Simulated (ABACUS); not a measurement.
## Run report: SnO, single-point calculation at one volume of an equation of state (part 2 of 2)

The same run, continued: SnO (P4/nmm, 4 atoms in the cell); Kohn-Sham DFT of a periodic cell, PBEsol, PseudoDojo NC SR 0.4.1 PBEsol standard, no spin polarisation (ABACUS 3.10.1); cutoff 1142.88 eV, 6×6×5 k-mesh, fermi-dirac of 0.05 eV. The structure derives from a Materials Project entry. It belongs to a series of runs on one base structure; here: volume scaled by 1.04.

What the program printed, continued
```
----------------------------------------------------------
 E_KohnSham     -380.5148450463      -5177.1700662166
 E_Harris       -380.6412247537      -5178.8895503494
 E_Fermi        0.6803917183         9.2572042413
----------------------------------------------------------

 PW ALGORITHM --------------- ION=   1  ELEC=   5--------------------------------

 Density error is 0.000333044204303
                          Error Threshold = 1.75791408053e-06
----------------------------------------------------------
     Energy           Rydberg                 eV
----------------------------------------------------------
 E_KohnSham     -380.5147747443      -5177.1691097085
 E_Harris       -380.6167353294      -5178.5563546378
 E_Fermi        0.6812916762         9.2694487968
----------------------------------------------------------

 PW ALGORITHM --------------- ION=   1  ELEC=   6--------------------------------

 Density error is 6.4401998796e-06
                          Error Threshold = 8.32610510758e-07
----------------------------------------------------------
     Energy           Rydberg                 eV
----------------------------------------------------------
 E_KohnSham     -380.5148391465      -5177.1699859456
 E_Harris       -380.4976687942      -5176.9363713179
 E_Fermi        0.6808742356         9.2637692255
----------------------------------------------------------

 PW ALGORITHM --------------- ION=   1  ELEC=   7--------------------------------

 Density error is 1.30749122941e-07
                          Error Threshold = 1.6100499699e-08
----------------------------------------------------------
     Energy           Rydberg                 eV
----------------------------------------------------------
 E_KohnSham     -380.5148402190      -5177.1700005380
 E_Harris       -380.5115200590      -5177.1248274442
 E_Fermi        0.6810609725         9.2663099119
----------------------------------------------------------

 PW ALGORITHM --------------- ION=   1  ELEC=   8--------------------------------

 Density error is 7.85537221003e-09
                          Error Threshold = 3.26872807353e-10
----------------------------------------------------------
     Energy           Rydberg                 eV
----------------------------------------------------------
 E_KohnSham     -380.5148402496      -5177.1700009541
 E_KS(sigma->0) -380.5148150269      -5177.1696577823
 E_Harris       -380.5142682322      -5177.1622182583
 E_band         -15.1295160671       -205.8476264954
 E_one_elec     -144.9738755082      -1972.4707680539
 E_Hartree      99.2673684185        1350.6018359568
 E_xc           -103.7296098841      -1411.3137457413
 E_Ewald        -231.0786728305      -3143.9866367722
 E_entropy(-TS) -0.0000504453        -0.0006863435
 E_descf        0.0000000000         0.0000000000
 E_exx          0.0000000000         0.0000000000
 E_Fermi        0.6810784917         9.2665482719
----------------------------------------------------------

 charge density convergence is achieved
 final etot is -5177.170001 eV
 EFERMI = 9.2665482719 eV

 STATE ENERGY(eV) AND OCCUPATIONS    NSPIN == 1
 1/8 kpoint (Cartesian) = 0.0000 0.0000 0.0000 (6495 pws)
       1       -12.5311      0.0111111
       2       -12.1842      0.0111111
       3       -12.1842      0.0111111
       4       -12.1726      0.0111111
       5       -12.1424      0.0111111
       6       -12.1401      0.0111111
       7       -12.0952      0.0111111
       8       -12.0925      0.0111111
       9       -12.0759      0.0111111
      10       -12.0759      0.0111111
      11       -10.4595      0.0111111
      12       -8.01453      0.0111111
      13        1.77431      0.0111111
      14        2.73378      0.0111111
      15        3.29465      0.0111111
      16        3.29465      0.0111111
      17        5.98654      0.0111111
      18        6.28449      0.0111111
      19        6.28449      0.0111111
      20        9.13346      0.0103860
      21        11.0911    1.57809e-18
      22        13.3898    1.70578e-38
      23        13.8480    1.78587e-42
      24        13.8480    1.78587e-42

 2/8 kpoint (Cartesian) = 0.043135 0.0000 0.0000 (6525 pws)
       1       -12.5185      0.0444444
       2       -12.1822      0.0444444
       3       -12.1788      0.0444444
       4       -12.1785      0.0444444
       5       -12.1432      0.0444444
       6       -12.1426      0.0444444
       7       -12.1337      0.0444444
       8       -12.0969      0.0444444
       9       -12.0804      0.0444444
      10       -12.0802      0.0444444
      11       -10.2568      0.0444444
      12       -8.14465      0.0444444
      13        1.68291      0.0444444
      14        2.74448      0.0444444
      15        3.42556      0.0444444
      16        3.46861      0.0444444
      17        5.61892      0.0444444
      18        6.04871      0.0444444
      19        6.07301      0.0444444
      20        9.06875      0.0436098
      21        11.8342    2.21514e-24
      22        12.3926    3.12658e-29
      23        13.9608    7.47966e-43
      24        14.0120    2.68609e-43

 3/8 kpoint (Cartesian) = 0.086269 0.0000 0.0000 (6479 pws)
       1       -12.4827      0.0444444
       2       -12.3059      0.0444444
       3       -12.1659      0.0444444
       4       -12.1632      0.0444444
       5       -12.1479      0.0444444
       6       -12.1416      0.0444444
       7       -12.1107      0.0444444
       8       -12.1045      0.0444444
       9       -12.0920      0.0444444
      10       -12.0809      0.0444444
      11       -9.75057      0.0444444
      12       -8.53180      0.0444444
      13        1.63579      0.0444444
      14        2.48459      0.0444444
      15        3.84876      0.0444444
      16        3.95858      0.0444444
      17        5.14662      0.0444444
      18        5.43783      0.0444444
      19        5.88745      0.0444444
      20        8.10192      0.0444444
      21        11.9000    5.94562e-25
      22        12.6134    3.77895e-31
      23        13.9569    8.09278e-43
      24        14.7684    7.23072e-50

 4/8 kpoint (Cartesian) = 0.12940 0.0000 0.0000 (6498 pws)
       1       -12.4162      0.0222222
       2       -12.4162      0.0222222
       3       -12.1544      0.0222222
       4       -12.1544      0.0222222
       5       -12.1471      0.0222222
       6       -12.1471      0.0222222
       7       -12.1037      0.0222222
       8       -12.1037      0.0222222
       9       -12.0880      0.0222222
      10       -12.0880      0.0222222
      11       -9.11641      0.0222222
      12       -9.11641      0.0222222
      13        1.93948      0.0222222
      14        1.93948      0.0222222
      15        4.50327      0.0222222
      16        4.50327      0.0222222
      17        4.66863      0.0222222
      18        4.66863      0.0222222
      19        6.69296      0.0222222
      20        6.69296      0.0222222
      21        12.2088    6.18097e-28
      22        12.2088    6.18091e-28
      23        14.9415    1.13375e-51
      24        14.9415    1.13370e-51

 5/8 kpoint (Cartesian) = 0.043135 0.043135 0.0000 (6483 pws)
       1       -12.5098      0.0444444
       2       -12.2263      0.0444444
       3       -12.1838      0.0444444
       4       -12.1616      0.0444444
       5       -12.1594      0.0444444
       6       -12.1397      0.0444444
       7       -12.1268      0.0444444
       8       -12.0991      0.0444444
       9       -12.0814      0.0444444
      10       -12.0724      0.0444444
      11       -10.0790      0.0444444
      12       -8.24461      0.0444444
      13        1.48519      0.0444444
      14        2.62891      0.0444444
      15        3.30734      0.0444444
      16        4.01914      0.0444444
      17        5.38863      0.0444444
      18        5.45936      0.0444444
      19        6.51550      0.0444444
      20        8.97235      0.0443211
      21        12.1539    3.70075e-27
      22        12.3176    1.40298e-28
      23        13.0620    4.79252e-35
      24        13.4655    1.50076e-38

 6/8 kpoint (Cartesian) = 0.086269 0.043135 0.0000 (6495 pws)
       1       -12.4851      0.0888889
       2       -12.3411      0.0888889
       3       -12.1711      0.0888889
       4       -12.1494      0.0888889
       5       -12.1486      0.0888889
       6       -12.1420      0.0888889
       7       -12.1081      0.0888889
       8       -12.0975      0.0888889
       9       -12.0802      0.0888889
      10       -12.0766      0.0888889
      11       -9.62581      0.0888889
      12       -8.55781      0.0888889
      13        1.27316      0.0888889
      14        2.10262      0.0888889
      15        3.64813      0.0888889
      16        4.74407      0.0888889
      17        4.94605      0.0888889
      18        5.44047      0.0888889
      19        6.41882      0.0888889
      20        8.13926      0.0888889
      21        11.4614    7.66046e-21
      22        12.2556    9.69680e-28
      23        13.5678    3.87700e-39
      24        13.7989    3.81716e-41

[... levels at 2 further k points ...]

------------------------------------------------------------------------------------------
 TOTAL-FORCE (eV/Angstrom)
------------------------------------------------------------------------------------------
                       Sn1         0.0000000000         0.0000000000         0.3472758868
                       Sn2         0.0000000000         0.0000000000        -0.3472758868
                        O1         0.0000000000         0.0000000000         0.0000000000
                        O2         0.0000000000         0.0000000000         0.0000000000
------------------------------------------------------------------------------------------

----------------------------------------------------------------
 TOTAL-STRESS (KBAR)
----------------------------------------------------------------
       -35.6697298059         0.0000000000        -0.0000000000
         0.0000000000       -35.6697298059        -0.0000000000
         0.0000000000         0.0000000000       -31.0925126329
----------------------------------------------------------------
 TOTAL-PRESSURE: -34.143991 KBAR

 --------------------------------------------
 !FINAL_ETOT_IS -5177.1700009540863903 eV
 --------------------------------------------
```

Standard output
```
ABACUS v3.10.1

               Atomic-orbital Based Ab-initio Computation at UStc

%%%%%%%%%%%%%%%%%%%%%%%%%%%%%%%%%%%%%%%%%%%%%%%%%%%%%%%%%%%%%%%%%%%%%%%%%%%%%%%%%%%%%%%%%%%%%%%%%%%%%%%%%
 Warning: the number of valence electrons in pseudopotential > 4 for Sn: [Kr] 4d10 5s2 5p2
 Pseudopotentials with additional electrons can yield (more) accurate outcomes, but may be less efficient.
 If you're confident that your chosen pseudopotential is appropriate, you can safely ignore this warning.
%%%%%%%%%%%%%%%%%%%%%%%%%%%%%%%%%%%%%%%%%%%%%%%%%%%%%%%%%%%%%%%%%%%%%%%%%%%%%%%%%%%%%%%%%%%%%%%%%%%%%%%%%

 UNIFORM GRID DIM        : 45 * 45 * 60
 UNIFORM GRID DIM(BIG)   : 45 * 45 * 60
 ---------------------------------------------------------
 Self-consistent calculations for electrons
 ---------------------------------------------------------
 SPIN    KPOINTS         PROCESSORS  THREADS
 1       30              4           4
 ---------------------------------------------------------
 Use plane wave basis
 ---------------------------------------------------------
 ELEMENT NATOM       XC
 Sn      2
 O       2
 ---------------------------------------------------------
 Initial plane wave basis and FFT box
 ---------------------------------------------------------
 -------------------------------------------
 SELF-CONSISTENT :
 -------------------------------------------
 START CHARGE      : atomic
 ITER       ETOT/eV          EDIFF/eV         DRHO
 DA1     -5.17081531e+03   0.00000000e+00   1.0345e+00
 DA2     -5.17268298e+03  -1.86766940e+00   1.7456e+00
 DA3     -5.17709708e+03  -4.41409736e+00   2.1807e-02
 DA4     -5.17717007e+03  -7.29860538e-02   7.0317e-04
 DA5     -5.17716911e+03   9.56508136e-04   3.3304e-04
 DA6     -5.17716999e+03  -8.76237120e-04   6.4402e-06
 DA7     -5.17717000e+03  -1.45924750e-05   1.3075e-07
 DA8     -5.17717000e+03  -4.16039778e-07   7.8554e-09
----------------------------------------------------------------
 TOTAL-STRESS (KBAR)
----------------------------------------------------------------
       -35.6697298059         0.0000000000        -0.0000000000
         0.0000000000       -35.6697298059        -0.0000000000
         0.0000000000         0.0000000000       -31.0925126329
----------------------------------------------------------------
 TOTAL-PRESSURE: -34.143991 KBAR
```

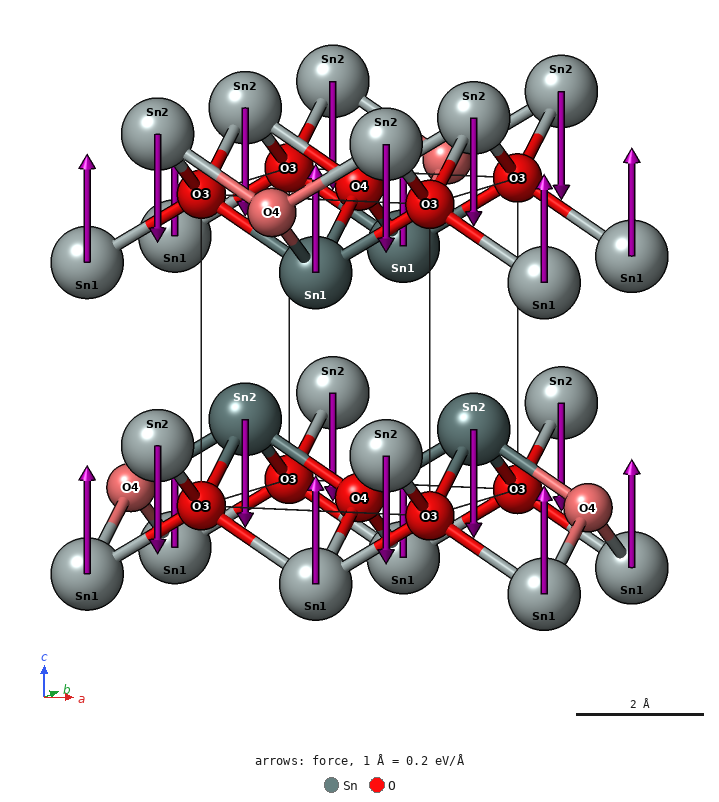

Fig. 1: Forces on the atoms as pink arrows (ball-and-stick view of the cell of the calculation, seen slightly off an axis; neighbours outside the cell are drawn fainter; atoms are numbered from 1 in the order of the input). The largest act on Sn1, Sn2 (0.35 eV/Å). The geometry is not a stationary point of this energy.

The run was set up as follows.

Input
```
INPUT_PARAMETERS
suffix              SnO
calculation         scf
basis_type          pw
pseudo_dir          ./
symmetry            1
dft_functional      pbesol
ecutwfc             84
pseudo_rcut         7
nspin               1
nbands              24
ks_solver           dav
smearing_method     fd
smearing_sigma      0.00367493
scf_thr             1e-08
scf_nmax            100
mixing_type         broyden
mixing_beta         0.7
cal_force           1
cal_stress          1
kpar                4
```

File STRU
```
ATOMIC_SPECIES
Sn 118.7100 Sn.upf
O 15.9990 O.upf

LATTICE_CONSTANT
1.8897261246

LATTICE_VECTORS
3.8638811754 0.0000000000 0.0000000000
0.0000000000 3.8638811754 0.0000000000
0.0000000000 0.0000000000 4.9512221655

ATOMIC_POSITIONS
Cartesian

Sn
0.0
2
1.9319405877 0.0000000000 3.7858338927 1 1 1
0.0000000000 1.9319405877 1.1653882728 1 1 1

O
0.0
2
0.0000000000 0.0000000000 0.0000000000 1 1 1
1.9319405877 1.9319405877 0.0000000000 1 1 1
```

File KPT
```
K_POINTS
0
Gamma
6 6 5 0 0 0
```

Launched with:
```bash
OMP_NUM_THREADS=1 mpirun -np 4 abacus > log
```

Results in brief

| quantity | value |
| --- | --- |
| outcome | converged |
| space group (tolerance 0.01 Å) | P4/nmm (129) |
| electrons treated | 40 |
| free energy | −5177.1700 eV |
| Fermi energy | 9.267 eV |
| gap on the k-point mesh | 0.26 eV |
| pressure | −3.41 GPa |
| largest force (length of the vector) | 0.347 eV/Å |
| hardware | 4 threads of AMD EPYC (Zen 5), 32 GiB of memory available, shared host |
